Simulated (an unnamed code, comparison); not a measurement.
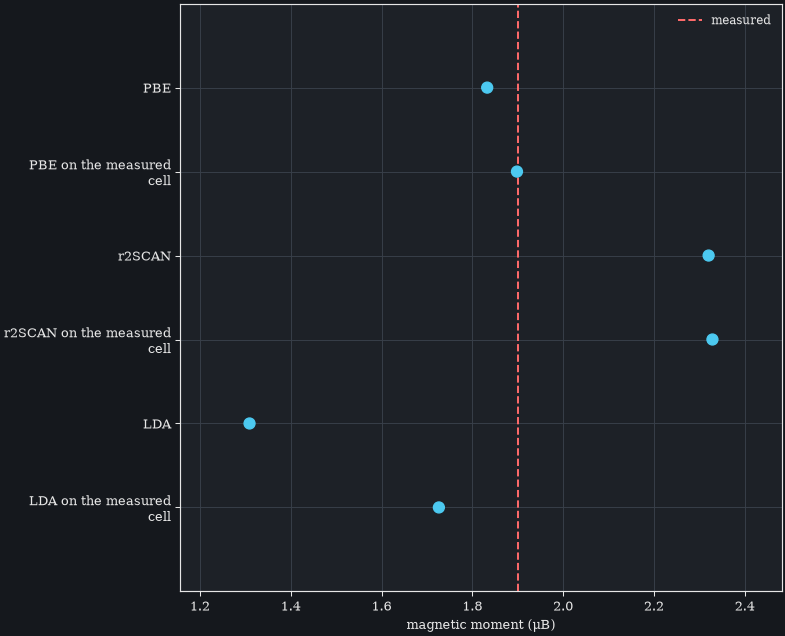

**Figure.** Net moment per magnetic atom by several levels of theory beside the measured value for Fe₂B (tetragonal I4/mcm), space group I4/mcm (No. 140).

The measurement: magnetization; literature experimental data.

Settings: PBE: 420 eV, k mesh 12×12×12, own relaxed cell; PBE on the measured cell: 420 eV, k mesh 12×12×12; r2SCAN: 500 eV, k mesh 12×12×12, own relaxed cell; r2SCAN on the measured cell: 500 eV, k mesh 12×12×12; LDA: 420 eV, k mesh 12×12×12, own relaxed cell; LDA on the measured cell: 420 eV, k mesh 12×12×12.

The measured value is 1.9 μB. Nearest: PBE on the measured cell. From nearest to farthest: PBE on the measured cell 1.898 (−0.1 %); PBE 1.833 (−3.5 %); LDA on the measured cell 1.726 (−9.1 %); r2SCAN 2.320 (+22 %); r2SCAN on the measured cell 2.329 (+23 %); LDA 1.309 (−31 %) (values in μB). The measurement lies within the span of the levels.

Computed with the unnamed code: density functional and related methods for the ideal system with static nuclei, beside a published experiment.

Note: measured value quoted from an earlier experiment; about the measurement: literature magnetization per Fe from several references, total rather than spin-only moment; about the measurement and the calculation: both are the magnetization shared over the Fe atoms; the measured one includes a small orbital part of about 0.05 μB; runs made as convergence tests (coarser mesh, lower cutoff, thinner slab) are left out here.

Notes kept with the whole set of runs made for this paper; some concern runs or levels that aren't shown here:
- the PBE run may lie on a higher electronic state than the lowest, so its differences and fits are less sure
- the LDA run may lie on a higher electronic state than the lowest, so its differences and fits are less sure
- Anisotropy energies of so light a magnet are too small to be reliable at these settings and are left out.
- Several PBE (300 eV and coarse mesh) runs start on purpose from the saved state of the run before and warn of a different spin seed; their moments stay within 0.005 μB of the ground state's.
- Several PBE runs start on purpose from the saved state of the run before and warn of a different spin seed; their moments stay within 0.005 μB of the ground state's.
- Several PBE runs start on purpose from the saved state of the run before and warn of a different spin seed; their moments stay within 0.0067 μB of the ground state's.
- Several r2SCAN runs start on purpose from the saved state of the run before and warn of a different spin seed; their moments stay within 0.005 μB of the ground state's.
- The LDA cell ends -10 % in volume from the measured start cell (a check made for this comparison, not a message of the program); values at this cell carry that error.
- The LDA energy-volume fit is poor and is not used.
- The PBE (300 eV and coarse mesh) energy-volume fit is poor and is not used.
- Under LDA the start 'antiferromagnetic, in the primitive chemical cell' did not keep its moments' pattern (largest moment at the end 0.00 μB, energy +49.0 meV/atom against the lowest ranked state) and is left out of the ranking.

Cost: 9 of the runs behind this (unnamed code; inputs of 6 atoms) took 45 s to 5.5 min of wall time each (median 3 min), on 1 to 4 threads of various AMD EPYC, Arm Neoverse and Intel Xeon processors. For example: PBE relaxation, 45 s on 4 threads; PBE cell relaxation (2 runs), 70 to 87 s each on 4 threads; LDA cell relaxation, 2.3 min on 2 threads; r2SCAN relaxation, 3 min on 4 threads; LDA relaxation, 3.9 min on 2 threads; r2SCAN fixed-volume relaxation, 4.8 min on 4 threads. Launch command of the longest: `dft run input.yaml --threads 1 --pin off --max-ram 2560MiB --backend cpu --events-out ev --progress --plain --runs-dir out`. Each time covers all that its run computed. The hosts were shared with other jobs. The unnamed code was a development build.
